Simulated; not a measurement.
W: single-point calculation (part 1 of 2)

- system: W (defect cell, 26 atoms in the cell)
- method: DFT, PBE, plane waves, PAW, no spin polarisation

The structure derives from an entry of the Crystallography Open Database.

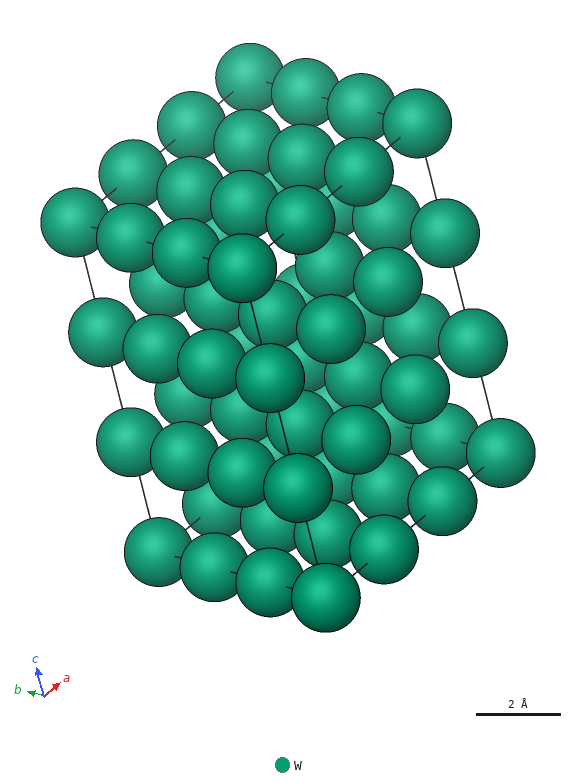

The input geometry (spheres-only view of the cell of the calculation, seen slightly off an axis).

## Summary

```json
{"quantity": "outcome", "value": "converged"}
{"quantity": "electrons treated", "value": "364"}
{"quantity": "free energy", "value": "−269990.6296 eV"}
{"quantity": "Fermi energy", "value": "20.371 eV"}
{"quantity": "gap on the k-point mesh", "value": "none (metallic)"}
{"quantity": "pressure", "value": "−4.69 GPa"}
{"quantity": "largest force (length of the vector)", "value": "0.008 eV/Å"}
{"quantity": "hardware", "value": "4 threads of Intel Xeon @ 2.30GHz, 28 GiB of memory available, shared host"}
{"quantity": "wall time", "value": "14 s (CPU time 52 s)"}
{"quantity": "peak memory", "value": "2 GiB"}
```

## Notes

Settings noted for this run: scf.mixing.algorithm set to msr1; scf.mixing.beta set to 0.3; scf.mixing.ndim set to 2. Spin–orbit coupling is left out, which matters for W.

## Input file
```yaml
crystal:
  lattice:
    - [-6.0555093448, 0.0, -6.0555093448]
    - [0.0, -6.0555093448, -6.0555093448]
    - [-6.0555093448, -6.0555093448, 0.0]
  atoms:
    - { symbol: W, position: [0.6666666667, 0.6666666667, 0.3408062337] }
    - { symbol: W, position: [0.6666666667, 0.6666666667, -0.0074729004] }
    - { symbol: W, position: [0.3408062337, 0.6666666667, 0.6666666667] }
    - { symbol: W, position: [0.3333370002, 0.6666556659, 0.3333370002] }
    - { symbol: W, position: [0.3408062337, 0.6666666667, -0.0074729004] }
    - { symbol: W, position: [-0.0074729004, 0.6666666667, 0.6666666667] }
    - { symbol: W, position: [-0.0074729004, 0.6666666667, 0.3408062337] }
    - { symbol: W, position: [-3.6669e-06, 0.6666776674, -3.6669e-06] }
    - { symbol: W, position: [0.6666666667, 0.3408062337, 0.6666666667] }
    - { symbol: W, position: [0.6666556659, 0.3333370002, 0.3333370002] }
    - { symbol: W, position: [0.6666666667, 0.3408062337, -0.0074729004] }
    - { symbol: W, position: [0.3333370002, 0.3333370002, 0.6666556659] }
    - { symbol: W, position: [0.3333370002, 0.3333370002, 0.3333370002] }
    - { symbol: W, position: [0.3330034762, 0.3330034762, 0.0003298571] }
    - { symbol: W, position: [-0.0074729004, 0.3408062337, 0.6666666667] }
    - { symbol: W, position: [0.0003298571, 0.3330034762, 0.3330034762] }
    - { symbol: W, position: [0.0003298571, 0.3330034762, 0.0003298571] }
    - { symbol: W, position: [0.6666666667, -0.0074729004, 0.6666666667] }
    - { symbol: W, position: [0.6666666667, -0.0074729004, 0.3408062337] }
    - { symbol: W, position: [0.6666776674, -3.6669e-06, -3.6669e-06] }
    - { symbol: W, position: [0.3408062337, -0.0074729004, 0.6666666667] }
    - { symbol: W, position: [0.3330034762, 0.0003298571, 0.3330034762] }
    - { symbol: W, position: [0.3330034762, 0.0003298571, 0.0003298571] }
    - { symbol: W, position: [-3.6669e-06, -3.6669e-06, 0.6666776674] }
    - { symbol: W, position: [0.0003298571, 0.0003298571, 0.3330034762] }
    - { symbol: W, position: [-3.6669e-06, -3.6669e-06, -3.6669e-06] }
basis:
  ecutwfc: 420
kpoints:
  mp_grid: { grid: [4, 4, 4] }
hamiltonian:
  xc: pbe
scf:
  occupations: { method: gaussian, width: 0.1 }
  mixing: { algorithm: msr1, beta: 0.3, ndim: 2 }
output:
  forces: true
  eigenvalues: true
  stress: true
```

Launch command:
```bash
dft run input.yaml --threads 4 --pin off --max-ram 2560MiB --backend cpu --events-out ev --progress --plain --runs-dir out
```

## What the program printed
```
Engine: dft, x86_64-unknown-linux-gnu
Pseudopotentials: kind: paw
Pseudopotential: W, paw, valence charge 14, recommended cutoff 420 eV (normal), W.paw
Functional definition: PBE
  parameter kappa = 0.804
  parameter beta = 0.06672455060314922
  exchange = pbe_x(kappa = kappa, mu = beta*pi^2/3)
  correlation = pbe_c(beta = beta)
Crystal: 26 atoms, lattice volume = 444.101 Å³
Basis set: ecut = 420 eV, 8657 PW (Γ), exchange–correlation on 120×120×120 points (8 copies of the dense FFT grid, shifted against one another)
Bands: 219, of which v1, the nominal top of the filled ones, is band 182 counted from 1 (181 counted from 0)
Symmetry: 48 space group operations
Space group: Fm-3m (ITA 225), of the structure as read, at distance tolerance 7.6e-5 Å
k-points: 8 of 64
Non-local potential: W, projectors of the file, l = 0: 3, l = 1: 2, l = 2: 2, l = 3: 1
PAW form: soft (Blöchl's): semilocal exchange-correlation on the pseudo side does not see the compensation charge
PAW one-centre angular grid: W, 590 points (default); XC on 64 Gauss nodes
Initial density: superposition of atomic densities (neutral atoms: chi_scale 0, normalization atom), corrected by the library's trained network
Initial wavefunctions: pseudopotential atomic-orbital guess
Functional: x = pbe(κ = 0.804, μ = 0.2195149727645171), c = pbe(β = 0.06672455060314922)
SCF iter   1: F=—  HF=-269990.688329 eV  |F-HF|=—  |Δ(HF+E_count)|=         —  Δρ=6.49e-3  dr2=5.94e-1  ethr=1.77e-3  ⟨swp⟩=4.6  Hψ=6437  notcnv=0
preconditioner: auto → Kerker (q_TF=auto, 2.639 Å⁻¹)  [metal: Δε(μ)=0.012 eV  Ē_g=4.277 eV  σ=0.100 eV  W_gap=0.07  n_scr=136 (ndim 2)  ℏωp=22.0 eV  f_vac=0.002  D(μ)=29.67/eV (n_scr^D=330)]
SCF iter   2: F=—  HF=-269990.646058 eV  |F-HF|=—  |Δ(HF+E_count)|=   4.23e-2  Δρ=3.93e-3  dr2=1.57e-1  ethr=1.63e-4  ⟨swp⟩=1.0  Hψ=2016  notcnv=0
SCF iter   3: F=—  HF=-269990.631823 eV  |F-HF|=—  |Δ(HF+E_count)|=   1.42e-2  Δρ=1.76e-3  dr2=2.34e-2  ethr=4.32e-5  ⟨swp⟩=2.0  Hψ=1843  notcnv=0
SCF iter   4: F=—  HF=-269990.629189 eV  |F-HF|=—  |Δ(HF+E_count)|=   2.63e-3  Δρ=5.63e-4  dr2=6.62e-3  ethr=6.42e-6  ⟨swp⟩=2.0  Hψ=2160  notcnv=0
SCF iter   5: F=—  HF=-269990.628810 eV  |F-HF|=—  |Δ(HF+E_count)|=   3.79e-4  Δρ=2.76e-4  dr2=7.42e-4  ethr=1.82e-6  ⟨swp⟩=2.0  Hψ=2114  notcnv=0
SCF iter   6: F=—  HF=-269990.628760 eV  |F-HF|=—  |Δ(HF+E_count)|=   5.01e-5  Δρ=1.43e-4  dr2=4.07e-4  ethr=2.04e-7  ⟨swp⟩=2.0  Hψ=2174  notcnv=0
SCF iter   7: F=—  HF=-269990.628676 eV  |F-HF|=—  |Δ(HF+E_count)|=   8.40e-5  Δρ=9.66e-5  dr2=1.39e-4  ethr=1.12e-7  ⟨swp⟩=1.8  Hψ=1724  notcnv=0
SCF iter   8: F=—  HF=-269990.628729 eV  |F-HF|=—  |Δ(HF+E_count)|=   5.31e-5  Δρ=8.23e-5  dr2=1.40e-4  ethr=3.81e-8  ⟨swp⟩=2.0  Hψ=2170  notcnv=0
SCF iter   9: F=—  HF=-269990.628699 eV  |F-HF|=—  |Δ(HF+E_count)|=   3.00e-5  Δρ=5.16e-5  dr2=3.20e-5  ethr=3.81e-8  ⟨swp⟩=2.0  Hψ=2138  notcnv=0
SCF iter  10: F=—  HF=-269990.629636 eV  |F-HF|=—  |Δ(HF+E_count)|=   9.37e-4  Δρ=2.76e-5  dr2=1.45e-5  ethr=8.78e-9  ⟨swp⟩=2.0  Hψ=2125  notcnv=0
SCF iter  11: F=—  HF=-269990.629636 eV  |F-HF|=—  |Δ(HF+E_count)|=   3.30e-7  Δρ=1.86e-5  dr2=5.33e-6  ethr=3.98e-9  ⟨swp⟩=2.0  Hψ=1895  notcnv=0
SCF iter  12: F=—  HF=-269990.629637 eV  |F-HF|=—  |Δ(HF+E_count)|=   6.04e-7  Δρ=2.37e-5  dr2=1.04e-5  ethr=1.47e-9  ⟨swp⟩=2.0  Hψ=2212  notcnv=0
SCF iter  13: F=—  HF=-269990.629636 eV  |F-HF|=—  |Δ(HF+E_count)|=   7.01e-7  Δρ=9.86e-6  dr2=1.34e-6  ethr=1.47e-9  ⟨swp⟩=2.0  Hψ=2170  notcnv=0
SCF iter  14: F=—  HF=-269990.629636 eV  |F-HF|=—  |Δ(HF+E_count)|=   3.38e-8  Δρ=6.31e-6  dr2=6.43e-7  ethr=3.68e-10  ⟨swp⟩=2.0  Hψ=1812  notcnv=0
SCF iter  15: F=—  HF=-269990.629636 eV  |F-HF|=—  |Δ(HF+E_count)|=   8.43e-8  Δρ=8.81e-6  dr2=9.99e-7  ethr=1.77e-10  ⟨swp⟩=2.0  Hψ=2153  notcnv=0
SCF iter  16: F=—  HF=-269990.629636 eV  |F-HF|=—  |Δ(HF+E_count)|=   8.58e-8  Δρ=3.69e-6  dr2=2.54e-7  ethr=1.77e-10  ⟨swp⟩=2.0  Hψ=2189  notcnv=0
SCF iter  17: F=—  HF=-269990.629636 eV  |F-HF|=—  |Δ(HF+E_count)|=   4.66e-9  Δρ=2.50e-6  dr2=1.05e-7  ethr=2.75e-11  ⟨swp⟩=10.2  Hψ=5784  notcnv=0
SCF iter  18: F=—  HF=-269990.629636 eV  |F-HF|=—  |Δ(HF+E_count)|=   6.64e-9  Δρ=2.46e-6  dr2=1.10e-7  ethr=2.75e-11  ⟨swp⟩=4.0  Hψ=4493  notcnv=0
SCF iter  19: F=-269990.629636 eV  HF=-269990.629636 eV  |F-HF|=1.15e-8  |Δ(HF+E_count)|=   6.17e-9  Δρ=1.31e-6  dr2=2.15e-8  ethr=2.75e-11  ⟨swp⟩=2.6  Hψ=4385  notcnv=0
SCF 1 converged in 19 iterations: F = -269990.629636 eV  dr2 = 2.15e-8
  greatest PAW one-centre occupation: 1.000 electrons in one spin orbital (limit 2), on the W atom at site 25 (counted from 0), in its partial waves of l = 0
```

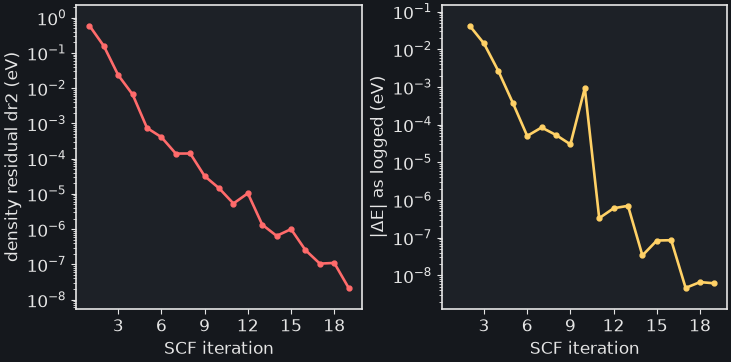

Convergence of the self-consistent field: density residual dr2 and size of the energy change against the SCF iteration. The residual falls almost steadily, with no more than small rises.

```
SCF converged after 19 iterations
Free energy (F): -269990.629636 eV
Harris-Foulkes:  -269990.629636 eV  (|F-HF|=1.15e-8)
Internal energy: -269990.479707 eV  (E = F + TS)
E sigma→0 (E₀):  -269990.554671 eV
Entropy (-TS):   -0.149929 eV (-5.766 meV/atom)
Fermi energy:    20.371044 eV
--- Per-component energies (eV) ---
  E_band       = -2742.657187
  E_kinetic    = 11653.022795
  E_local      = -17725.160246  (includes V_loc(G=0)·N_el)
  E_nonlocal   = 21.746274
  E_hartree    = 6366.131221
  E_xc         = -6917.882017
  E_vxc        = -6179.093690  (∫ρ·V_xc dr)
  E_paw        = -222622.178557  (= ΣΔE_a)
  E_vpaw       = -3245.437034  (= ΣTr[D̂ρ^β])
  E_aug_tail   = -0.001461  (compensation charges beyond the density's cutoff)
  E_ewald      = -40766.157715
  E_smearing   = -0.149929  (= −TS)
  E_closure    = 0.000000  (closes the sum)
  Σ components = -269990.629636   (vs F -269990.629636, Δ=0.00e0)
--- Forces (eV/Å), atoms counted from 1 ---
  atom   1  W      0.00031906     0.00031906    -0.00000000
  atom   2  W     -0.00031906    -0.00031906     0.00000000
  atom   3  W      0.00031906    -0.00000000     0.00031906
  atom   4  W      0.00147361    -0.00147361    -0.00147361
  atom   5  W      0.00000000    -0.00031906     0.00031906
  atom   6  W     -0.00031906    -0.00000000    -0.00031906
  atom   7  W     -0.00000000     0.00031906    -0.00031906
  atom   8  W     -0.00147361     0.00147361     0.00147361
  atom   9  W     -0.00000000     0.00031906     0.00031906
  atom  10  W     -0.00147361     0.00147361    -0.00147361
  atom  11  W     -0.00031906    -0.00000000     0.00031906
  atom  12  W     -0.00147361    -0.00147361     0.00147361
  atom  13  W      0.00147361     0.00147361     0.00147361
  atom  14  W      0.00000000     0.00000000    -0.00823586
  atom  15  W     -0.00031906     0.00031906     0.00000000
  atom  16  W     -0.00000000    -0.00823586     0.00000000
  atom  17  W      0.00823586     0.00000000    -0.00000000
  atom  18  W      0.00000000    -0.00031906    -0.00031906
  atom  19  W      0.00031906     0.00000000    -0.00031906
  atom  20  W      0.00147361    -0.00147361     0.00147361
  atom  21  W      0.00031906    -0.00031906    -0.00000000
  atom  22  W     -0.00823586     0.00000000    -0.00000000
  atom  23  W      0.00000000     0.00823586     0.00000000
  atom  24  W      0.00147361     0.00147361    -0.00147361
  atom  25  W      0.00000000     0.00000000     0.00823586
  atom  26  W     -0.00147361    -0.00147361    -0.00147361
  max |Σ_I F_I| component: 8.67e-18 eV/Å
--- Stress (GPa, compression-positive) ---
       -4.686345       0.000000       0.000000
        0.000000      -4.686345       0.000000
       -0.000000       0.000000      -4.686345
  P = ⅓ Tr σ = -4.6863 GPa (-46.863 kbar)
--- Band table (eV; the first three rows and the last of 8) ---
```
